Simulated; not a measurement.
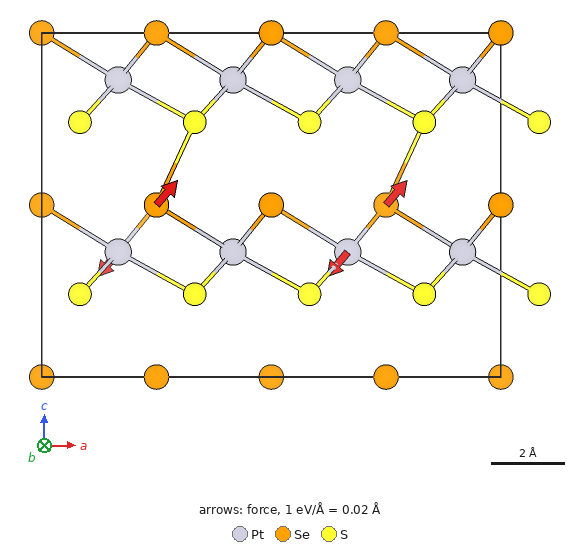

Starting geometry of a defect cell of composition Pt₈Se₇S₈ (started half-way along a vacancy jump, in the symmetry of that start) with the computed forces as red arrows. The picture is a ball-and-stick view of the conventional cell (2 times the calculation's cell) (origin shifted), seen along the b axis. Lengths and directions refer to the drawn axes.

Level of theory: DFT PBEsol, scalar-relativistic, plane waves, PAW. Set-up: plane-wave cutoff 420 eV; k-point mesh 6 × 6 × 4; occupations gaussian; smearing width 0.1 eV; no spin polarisation; atoms relaxed in a fixed cell; force threshold 0.02 eV/Å; at most 60 steps.

Q: What follows when this structure is relaxed?

A: It isn't relaxed: the largest force vector, on Se atoms, is 45.97 eV/Å. The final displacements follow the starting forces only in part (cosine between the two patterns 0.60). Over 9 accepted moves (10 points after the start) the energy falls by 9.941 eV per cell of the calculation. The largest force component goes from 35 to 0.011 eV/Å. 1 step only repeated the SCF at the same geometry. The atom that moves furthest is a Se atom (0.63 Å along [2 0 1]). Largest moves by element: Se 0.63 Å, Pt 0.31 Å, S 0.26 Å. The lattice vectors keep their values. Some distances before and after: Pt–Se 1.678 → 2.452 Å, Se–Se 3.176 → 3.802 Å, S–Se 3.120 → 3.646 Å, Se–Se 3.176 → 2.833 Å. Among the angles between lasting bonds that change: Pt–Se–S 165.7° → 142.6°, Pt–Se–S 95.4° → 117.8°, Pt–S–Se 94.1° → 108.2°. Cost: 11 min on 4 threads of Intel(R) Xeon(R) 6975P-C (Granite Rapids) (shared host), peak memory 3.8 GiB.

Limits of the set-up: the periodic images lie only 7.3 Å apart, so the values are limited by the cell's size.
